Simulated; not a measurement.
# TiO$_{2}$: single-point calculation (part 2 of 2)

TiO$_{2}$ (slab, 18 atoms in the cell); DFT PBEsol, scalar-relativistic, plane waves, PAW, no spin polarisation; cutoff 420 eV, 7×7×1 k-mesh, Gaussian smearing of 0.05 eV. The structure derives from an entry of the Crystallography Open Database. It belongs to a series of runs on one base structure; here: (0 0 1) slab cut from the bulk.

Geometry of the input (Å; fractional positions):
```
3.7707  0.0000  0.0000
0.0000  3.7707  0.0000
0.0000  0.0000  28.9149
O  0.5000  0.0000  0.2594
O  0.0000  0.0000  0.3139
Ti 0.5000  0.0000  0.3279
O  0.5000  0.5000  0.3419
O  0.5000  0.0000  0.3965
Ti 0.5000  0.5000  0.4105
O  0.0000  0.5000  0.4245
O  0.5000  0.5000  0.4790
Ti 0.0000  0.5000  0.4930
O  0.0000  0.0000  0.5070
O  0.0000  0.5000  0.5616
Ti 0.0000  0.0000  0.5755
O  0.5000  0.0000  0.5895
O  0.0000  0.0000  0.6441
Ti 0.5000  0.0000  0.6581
O  0.5000  0.5000  0.6721
O  0.5000  0.0000  0.7266
Ti 0.5000  0.5000  0.7406
```

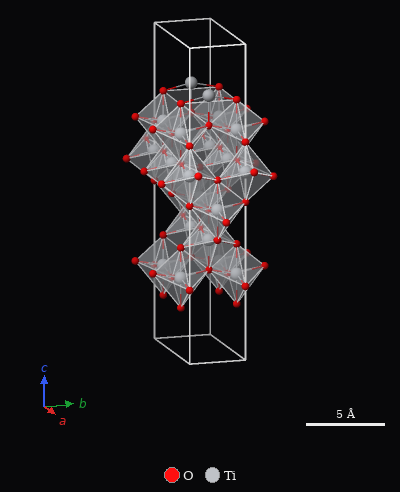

**Figure 1.** The structure (polyhedral view of the 2 × 1 repeat of the cell, with the vacuum cut short, seen slightly off an axis; polyhedra are completed across the faces of the cell). An atom can appear more than once, as a periodic image.

### What the program printed, continued
```
SCF iter   1: F=—  HF=-21589.480316 eV  |F-HF|=—  |Δ(HF+E_count)|=         —  Δρ=6.16e-2  dr2=1.45e2  ethr=1.77e-3  p=0.540 e·Å  D=2.37e-1 V/Å  ΔV_dip=-6.87 eV  dr2_dipole=1.33e2  V_vac-E_F(+/−)=2.46/9.32 eV  ⟨swp⟩=7.2  Hψ=6244  notcnv=0  defer=4
efield: sawtooth ramp at fractional position 0.9800 (placed from the atoms, in the widest stretch of the axis that holds none; the zero of the levels goes with the place), width 0.0400; the density the first Hamiltonian is built on has a dipole p = 0.540 e·Å; the dipole correction subtracts the counter field D = 2.37e-1 V/Å, which shifts the + side's vacuum level by -6.87 eV against the − side's; the planar-averaged density in the ramp window peaks in size at 9.4e-5 e/Å³
preconditioner: auto → LDOS  [metal: Δε(μ)=0.007 eV  Ē_g=8.798 eV  σ=0.050 eV  W_gap=0.07  n_scr=80 (ndim 8)  ℏωp=17.9 eV  f_vac=0.460  D(μ)=16.48/eV (n_scr^D=152)  β→1.0]
SCF iter   2: F=—  HF=-21589.159113 eV  |F-HF|=—  |Δ(HF+E_count)|=   3.21e-1  Δρ=3.89e-2  dr2=1.12e1  ethr=1.77e-3  p=0.488 e·Å  D=2.15e-1 V/Å  ΔV_dip=-6.22 eV  dr2_dipole=7.81e0  V_vac-E_F(+/−)=3.16/9.38 eV  ⟨swp⟩=2.0  Hψ=2860  notcnv=0  defer=148
SCF iter   3: F=—  HF=-21588.765951 eV  |F-HF|=—  |Δ(HF+E_count)|=   3.93e-1  Δρ=1.86e-2  dr2=3.98e0  ethr=1.77e-3  p=0.489 e·Å  D=2.15e-1 V/Å  ΔV_dip=-6.23 eV  dr2_dipole=3.23e0  V_vac-E_F(+/−)=3.09/9.32 eV  ⟨swp⟩=2.3  Hψ=2074  notcnv=0  defer=152
SCF iter   4: F=—  HF=-21588.913463 eV  |F-HF|=—  |Δ(HF+E_count)|=   1.48e-1  Δρ=1.15e-2  dr2=7.28e-1  ethr=1.77e-3  p=0.491 e·Å  D=2.16e-1 V/Å  ΔV_dip=-6.24 eV  dr2_dipole=2.65e-1  V_vac-E_F(+/−)=3.08/9.33 eV  ⟨swp⟩=2.1  Hψ=1737  notcnv=0  defer=173
SCF iter   5: F=—  HF=-21588.854551 eV  |F-HF|=—  |Δ(HF+E_count)|=   5.89e-2  Δρ=3.93e-3  dr2=3.80e-1  ethr=5.05e-4  p=0.494 e·Å  D=2.17e-1 V/Å  ΔV_dip=-6.28 eV  dr2_dipole=3.22e-1  V_vac-E_F(+/−)=3.03/9.31 eV  ⟨swp⟩=2.2  Hψ=1928  notcnv=0  defer=177
SCF iter   6: F=—  HF=-21588.867258 eV  |F-HF|=—  |Δ(HF+E_count)|=   1.27e-2  Δρ=2.58e-3  dr2=4.64e-2  ethr=2.64e-4  p=0.497 e·Å  D=2.19e-1 V/Å  ΔV_dip=-6.32 eV  dr2_dipole=2.61e-2  V_vac-E_F(+/−)=3.01/9.33 eV  ⟨swp⟩=2.0  Hψ=1752  notcnv=0  defer=180
SCF iter   7: F=—  HF=-21588.866866 eV  |F-HF|=—  |Δ(HF+E_count)|=   3.92e-4  Δρ=1.22e-3  dr2=2.78e-2  ethr=3.22e-5  p=0.497 e·Å  D=2.19e-1 V/Å  ΔV_dip=-6.32 eV  dr2_dipole=2.07e-2  V_vac-E_F(+/−)=3.00/9.33 eV  ⟨swp⟩=1.9  Hψ=1786  notcnv=0  defer=180
SCF iter   8: F=—  HF=-21588.867756 eV  |F-HF|=—  |Δ(HF+E_count)|=   8.90e-4  Δρ=5.76e-4  dr2=5.08e-3  ethr=1.93e-5  p=0.498 e·Å  D=2.19e-1 V/Å  ΔV_dip=-6.34 eV  dr2_dipole=3.74e-3  V_vac-E_F(+/−)=2.99/9.32 eV  ⟨swp⟩=1.8  Hψ=1680  notcnv=0  defer=175
SCF iter   9: F=—  HF=-21588.867951 eV  |F-HF|=—  |Δ(HF+E_count)|=   1.96e-4  Δρ=3.20e-4  dr2=1.07e-3  ethr=3.53e-6  p=0.498 e·Å  D=2.19e-1 V/Å  ΔV_dip=-6.34 eV  dr2_dipole=6.62e-4  V_vac-E_F(+/−)=2.98/9.32 eV  ⟨swp⟩=1.5  Hψ=1495  notcnv=0  defer=175
SCF iter  10: F=—  HF=-21588.868000 eV  |F-HF|=—  |Δ(HF+E_count)|=   4.84e-5  Δρ=1.87e-4  dr2=2.22e-4  ethr=7.45e-7  p=0.498 e·Å  D=2.19e-1 V/Å  ΔV_dip=-6.34 eV  dr2_dipole=2.06e-5  V_vac-E_F(+/−)=2.98/9.32 eV  ⟨swp⟩=1.5  Hψ=1362  notcnv=0  defer=175
SCF iter  11: F=—  HF=-21588.867996 eV  |F-HF|=—  |Δ(HF+E_count)|=   3.54e-6  Δρ=1.05e-4  dr2=9.50e-5  ethr=1.54e-7  p=0.499 e·Å  D=2.19e-1 V/Å  ΔV_dip=-6.35 eV  dr2_dipole=1.36e-5  V_vac-E_F(+/−)=2.98/9.32 eV  ⟨swp⟩=2.0  Hψ=1517  notcnv=0  defer=175
SCF iter  12: F=—  HF=-21588.867230 eV  |F-HF|=—  |Δ(HF+E_count)|=   7.67e-4  Δρ=6.19e-5  dr2=2.37e-5  ethr=6.60e-8  p=0.499 e·Å  D=2.20e-1 V/Å  ΔV_dip=-6.35 eV  dr2_dipole=1.23e-9  V_vac-E_F(+/−)=2.98/9.32 eV  ⟨swp⟩=1.9  Hψ=1522  notcnv=0  defer=173
SCF iter  13: F=—  HF=-21588.867241 eV  |F-HF|=—  |Δ(HF+E_count)|=   1.15e-5  Δρ=3.67e-5  dr2=1.05e-5  ethr=1.64e-8  p=0.499 e·Å  D=2.20e-1 V/Å  ΔV_dip=-6.35 eV  dr2_dipole=3.07e-6  V_vac-E_F(+/−)=2.98/9.32 eV  ⟨swp⟩=2.0  Hψ=1637  notcnv=0  defer=173
SCF iter  14: F=—  HF=-21588.867247 eV  |F-HF|=—  |Δ(HF+E_count)|=   5.57e-6  Δρ=1.72e-5  dr2=1.87e-6  ethr=7.29e-9  p=0.499 e·Å  D=2.20e-1 V/Å  ΔV_dip=-6.35 eV  dr2_dipole=8.95e-8  V_vac-E_F(+/−)=2.98/9.33 eV  ⟨swp⟩=2.0  Hψ=1584  notcnv=0  defer=173
SCF iter  15: F=—  HF=-21588.867248 eV  |F-HF|=—  |Δ(HF+E_count)|=   1.17e-6  Δρ=7.16e-6  dr2=2.72e-7  ethr=1.30e-9  p=0.499 e·Å  D=2.20e-1 V/Å  ΔV_dip=-6.35 eV  dr2_dipole=1.34e-9  V_vac-E_F(+/−)=2.98/9.33 eV  ⟨swp⟩=2.1  Hψ=1667  notcnv=0  defer=173
SCF iter  16: F=—  HF=-21588.867248 eV  |F-HF|=—  |Δ(HF+E_count)|=   4.77e-7  Δρ=4.42e-6  dr2=1.23e-7  ethr=6.94e-11  p=0.499 e·Å  D=2.20e-1 V/Å  ΔV_dip=-6.35 eV  dr2_dipole=3.09e-8  V_vac-E_F(+/−)=2.98/9.33 eV  ⟨swp⟩=21.6  Hψ=11779  notcnv=0
SCF iter  17: F=-21588.867249 eV  HF=-21588.867249 eV  |F-HF|=1.05e-7  |Δ(HF+E_count)|=   1.65e-7  Δρ=2.54e-6  dr2=3.99e-8  ethr=6.94e-11  p=0.499 e·Å  D=2.20e-1 V/Å  ΔV_dip=-6.35 eV  dr2_dipole=7.78e-9  V_vac-E_F(+/−)=2.98/9.33 eV  ⟨swp⟩=10.9  Hψ=9735  notcnv=0
SCF 1 converged in 17 iterations: F = -21588.867249 eV  dr2 = 3.99e-8
  greatest PAW one-centre occupation: 0.999 electrons in one spin orbital (limit 2), on the Ti atom at site 5 (counted from 0), in its partial waves of l = 0
WARN: The output density's exchange-correlation potential varies sharply where the density is thin. Do not read a vacuum level from v_tot or v_xc, or from such a field of the output density. On a cell that repeats whose density bears no net charge and no dipole along the vacuum's axis use v_es (v_loc + v_h of the components); under efield.dipole_correction with no amplitude use v_es + v_field, which holds any external_charges[].barrier, or the levels of the report's work_function block, which leave it out; under a non-zero efield.amplitude the vacuum is tilted and has no level; on a cell that repeats and bears such a dipole with no correction it is tilted too, and efield.dipole_correction with no amplitude gives each side of its ramp a level where efield: is served; in a cell that repeats whose density bears a net charge (total_charge, or a fill off its count) it is curved and has none; of a slab under crystal.periodic whose density bears no net charge use v_es, which has a level on each side, short of where the two are joined; of another it falls or rises all the way out and has none; of a slab beside external_charges read slab_vacuum_level instead, which it has where they leave it neutral. The grid or the basis barely resolves most such structure, and the values can differ between equally converged runs; as a rule a tighter scf.convergence.dr2_threshold does not remove it. Where the density itself ripples (under the LDA too) a higher basis.ecutwfc lessens it. The files hold the spikes' plane waves up to the density's cutoff. Files: v_tot_of_output_density and the like, and their columns of v_z.tsv (output.write_potential); v_xc_of_output_density and the like, and their columns of v_comp_z.tsv (output.write_potential_components). Measured: with its Gaussian average of σ = 0.25 Å subtracted twice, the exchange-correlation potential is over 0.1 eV at 243 of the grid points where the equally averaged density (valence and model cores) is under 1e-3 e/Å³, and 0.443 eV at the most among them, at an averaged density of 8.9e-4 e/Å³. The input density's (outcome.potential() and, of a run that writes arrays, v_tot and v_xc) is over 0.1 eV, so measured, at 757 points of its own thin density, 0.442 eV at the most. See output.write_potential in the manual, Limitations
SCF converged after 17 iterations
Free energy (F): -21588.867249 eV
Harris-Foulkes:  -21588.867249 eV  (|F-HF|=1.05e-7)
Internal energy: -21588.853568 eV  (E = F + TS)
E sigma→0 (E₀):  -21588.860409 eV
Entropy (-TS):   -0.013680 eV (-0.760 meV/atom)
Fermi energy:    1.154731 eV
Dipole field:    D = 0.219493 V/Å  (p = 0.498676 e·Å, saw-weighted, corrected)
Work function:   Φ+ = 2.9778 eV   Φ− = 9.3245 eV
Levels:          The Fermi level and band energies are counted from a zero that moves with the ramp; work functions are not
--- Per-component energies (eV) ---
  E_band       = -2423.733354
  E_kinetic    = 3716.988598
  E_local      = -170327.517863  (includes V_loc(G=0)·N_el)
  E_nonlocal   = 608.157864
  E_hartree    = 83432.065227
  E_xc         = -1451.726805
  E_vxc        = -1847.125486  (∫ρ·V_xc dr)
  E_paw        = -7946.720028  (= ΣΔE_a)
  E_vpaw       = -1426.072958  (= ΣTr[D̂ρ^β])
  E_aug_tail   = 0.029679  (compensation charges beyond the density's cutoff)
  E_efield     = 0.054728  (sawtooth field / dipole correction)
  E_vefield    = -12.355024  (∫n·V_field dr)
  E_ewald      = 70378.555271
  E_core_change = 1.259761  (= ΣΔE_core)
  E_smearing   = -0.013680  (= −TS)
  E_closure    = -0.000000  (closes the sum)
  Σ components = -21588.867249   (vs F -21588.867249, Δ=0.00e0)
--- Forces (eV/Å), atoms counted from 1 ---
  atom   1  O      0.00000000     0.00000000     2.26871115
  atom   2  O      0.00000000     0.00000000    -0.21088314
  atom   3  Ti     0.00000000     0.00000000    -3.19656264
  atom   4  O      0.00000000     0.00000000     1.03600349
  atom   5  O      0.00000000     0.00000000     0.88648598
  atom   6  Ti     0.00000000     0.00000000    -1.54130730
  atom   7  O      0.00000000     0.00000000     0.72914221
  atom   8  O      0.00000000     0.00000000     0.76697380
  atom   9  Ti     0.00000000     0.00000000    -1.46662151
  atom  10  O      0.00000000     0.00000000     0.74142484
  atom  11  O      0.00000000     0.00000000     0.73628464
  atom  12  Ti     0.00000000     0.00000000    -1.44320799
  atom  13  O      0.00000000     0.00000000     0.79344102
  atom  14  O      0.00000000     0.00000000     0.69188710
  atom  15  Ti     0.00000000     0.00000000    -1.73056582
  atom  16  O      0.00000000     0.00000000     1.46540158
  atom  17  O      0.00000000     0.00000000     1.77379283
  atom  18  Ti     0.00000000     0.00000000    -2.30046244
  max |Σ_I F_I| component: 6.22e-5 eV/Å
--- Stress (GPa, compression-positive) ---
       -2.192585       0.000000       0.000000
        0.000000      -0.206020       0.000000
        0.000000       0.000000      -2.208186
  P = ⅓ Tr σ = -1.5356 GPa (-15.356 kbar)
--- Band table (eV; the first three rows and the last of 16) ---
  k-point 0: bands = ["-57.3082", "-57.0830", "-56.7166", "-56.1052", "-55.4705", "-54.6333", "-33.8463", "-33.7036", "-33.6450", "-33.5945", "-33.5883", "-33.1496", "-33.1060", "-33.0832", "-33.0662", "-32.5379", "-32.4702", "-32.4548", "-31.8936", "-31.8396", "-31.8246", "-31.0191", "-31.0123", "-31.0107", "-18.9287", "-18.2368", "-17.9799", "-17.5141", "-17.3084", "-16.8965", "-16.6807", "-16.2590", "-16.0259", "-15.5494", "-15.1924", "-14.0110", "-5.4677", "-5.4577", "-4.8781", "-4.8095", "-4.2634", "-4.2299", "-3.8160", "-3.6459", "-3.6024", "-3.4116", "-3.1849", "-2.9969", "-2.9069", "-2.5961", "-2.5925", "-2.4675", "-2.4620", "-1.9541", "-1.8076", "-1.7856", "-1.6429", "-1.5350", "-1.3857", "-1.3354", "-1.1151", "-1.0056", "-0.8773", "-0.4763", "-0.4332", "-0.3700", "-0.2849", "-0.1000", "0.3178", "0.4095", "0.7854", "1.0319", "1.2975", "1.3495", "1.4613", "1.5296", "1.7430", "1.7763", "1.9415", "2.3781", "2.6967", "2.7261", "3.0132", "3.3440", "3.3623", "3.6013", "3.8668", "3.9591", "3.9751", "3.9787"]
  k-point 1: bands = ["-57.3076", "-57.0827", "-56.7161", "-56.1048", "-55.4700", "-54.6329", "-33.8503", "-33.7361", "-33.6442", "-33.5996", "-33.5821", "-33.1504", "-33.1053", "-33.0863", "-33.0825", "-32.5354", "-32.4847", "-32.4541", "-31.8943", "-31.8436", "-31.8389", "-31.0265", "-31.0184", "-31.0099", "-18.8013", "-18.1568", "-17.9163", "-17.4549", "-17.2700", "-16.8331", "-16.6099", "-16.2052", "-15.9775", "-15.4748", "-15.1730", "-14.0053", "-5.8574", "-5.3784", "-4.8648", "-4.8164", "-4.5786", "-4.2159", "-3.8677", "-3.6324", "-3.5896", "-3.4293", "-3.3250", "-3.2633", "-2.9162", "-2.8372", "-2.7315", "-2.6092", "-2.4101", "-2.1467", "-1.9004", "-1.8627", "-1.5893", "-1.5264", "-1.4402", "-1.3840", "-1.2533", "-1.1705", "-0.8682", "-0.7288", "-0.5907", "-0.4373", "-0.2020", "-0.1798", "0.0956", "0.2649", "0.8279", "1.2452", "1.2803", "1.2986", "1.4709", "1.6393", "1.8277", "1.8974", "2.1119", "2.3776", "2.5626", "2.7540", "2.9570", "3.3230", "3.3922", "3.5672", "3.8257", "3.9721", "4.0715", "4.2025"]
  k-point 2: bands = ["-57.3061", "-57.0822", "-56.7150", "-56.1040", "-55.4689", "-54.6321", "-33.8628", "-33.7957", "-33.6425", "-33.6167", "-33.5718", "-33.1541", "-33.1286", "-33.1038", "-33.0809", "-32.5307", "-32.5164", "-32.4527", "-31.8997", "-31.8819", "-31.8373", "-31.0605", "-31.0170", "-31.0058", "-18.4989", "-18.0017", "-17.7743", "-17.3625", "-17.1180", "-16.6965", "-16.4537", "-16.1220", "-15.7920", "-15.3323", "-15.1041", "-13.9919", "-6.3136", "-5.2666", "-5.0783", "-4.8340", "-4.6982", "-4.4066", "-4.2579", "-3.9542", "-3.8324", "-3.6014", "-3.5350", "-3.4362", "-3.2095", "-3.1760", "-2.9958", "-2.7122", "-2.7022", "-2.3644", "-2.0359", "-2.0253", "-1.8521", "-1.7313", "-1.7087", "-1.5560", "-1.5555", "-1.4173", "-0.9785", "-0.8904", "-0.7242", "-0.5932", "-0.5326", "-0.4246", "0.0698", "0.3187", "0.8867", "1.0744", "1.2687", "1.4442", "1.4987", "1.8008", "2.1289", "2.2414", "2.4551", "2.5399", "2.7707", "2.9214", "3.0397", "3.3854", "3.4893", "3.7920", "4.0264", "4.0843", "4.1435", "4.3631"]
  k-point 15: bands = ["-57.3024", "-57.0807", "-56.7123", "-56.1009", "-55.4663", "-54.6292", "-33.8745", "-33.8348", "-33.7454", "-33.6245", "-33.5682", "-33.1666", "-33.1497", "-33.1378", "-33.1211", "-32.5542", "-32.5367", "-32.5272", "-31.9199", "-31.9069", "-31.8826", "-31.1056", "-31.0831", "-30.9983", "-18.0532", "-17.6257", "-17.2731", "-16.9219", "-16.6697", "-16.2881", "-16.0466", "-15.6772", "-15.4388", "-14.9838", "-14.6177", "-14.0532", "-6.2484", "-5.6622", "-5.5412", "-5.3494", "-5.0748", "-4.9236", "-4.8963", "-4.5857", "-4.5010", "-4.3611", "-4.2441", "-4.1873", "-3.8489", "-3.7361", "-3.6751", "-3.5851", "-3.4292", "-3.2160", "-3.0098", "-2.8622", "-2.7591", "-2.6615", "-2.4758", "-2.1954", "-1.9580", "-1.7936", "-1.4264", "-1.2975", "-1.2129", "-0.8185", "-0.3774", "0.2361", "0.4176", "0.8049", "1.0542", "1.2500", "1.4661", "1.7812", "1.7975", "2.0092", "2.5667", "2.8002", "2.8629", "2.9179", "3.2598", "3.4467", "3.4801", "3.6214", "4.0694", "4.1308", "4.2090", "4.5880", "4.8076", "4.9641"]
```

### Summary

| quantity | value |
| --- | --- |
| outcome | converged |
| electrons treated | 144 |
| free energy | −21588.8672 eV |
| work function, top face | 2.98 eV |
| work function, bottom face | 9.32 eV |
| Fermi energy | 1.155 eV |
| gap on the k-point mesh | none (metallic) |
| work function (upper face) | 2.98 eV |
| largest force (length of the vector) | 3.197 eV/Å |
| hardware | 2 threads of Arm Neoverse V1, 24 GiB of memory available, shared host |
| wall time | 80 s (CPU time 2.6 min) |
| peak memory | 0.98 GiB |

### Remarks

Warnings of the run: the exchange-correlation potential is rough where the density is thin.
